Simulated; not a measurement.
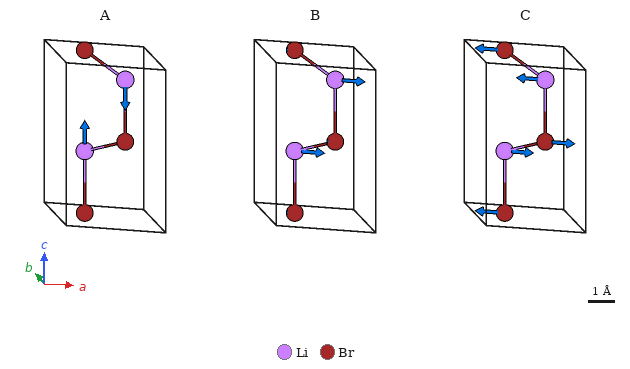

Three optical modes of a crystal of LiBr at the zone centre, in no order (one member of each degenerate set). The blue arrows give the relative displacements of the atoms. A ball-and-stick model of the cell of the calculation, seen slightly off an axis.

Method: DFT PBEsol, scalar-relativistic, plane waves, PAW. Set-up: plane-wave cutoff 420 eV; k-point mesh 6 × 6 × 4; occupations gaussian; smearing width 0.05 eV; no spin polarisation.

Frequencies are those without the non-analytic (LO–TO) term.

### Order them from the lowest to the highest frequency (imaginary ones first).

C (43 cm⁻¹), B (295 cm⁻¹), A (336 cm⁻¹). C, E₂: All motion is along a; atoms of one kind move against one another, with no net shift of any sublattice; it mainly bends the Br–Li bonds; the kinetic energy is shared as Br 93 %, Li 7 %. B, E₁: The Li sublattice moves against the Br sublattice, along a; it stretches short Br–Li bonds (2.51 Å); the kinetic energy is shared as Li 92 %, Br 8 %. A, B₁: The Br atoms hardly move; all motion is along c; atoms of one kind move against one another, with no net shift of their sublattice; it stretches short Br–Li bonds (2.52 Å); the kinetic energy is shared as Li 99 %, Br 1 %.

Timing: the PBEsol phonon run behind this took 14 s of wall time on 2 threads of Arm Neoverse V1, with a peak memory of 0.4 GiB. The command was `dft run input.yaml --threads 2 --pin off --max-ram 5120MiB --backend cpu --events-out ev --progress --plain --runs-dir out`. The host was shared, so the time is rough. The program was a development build.
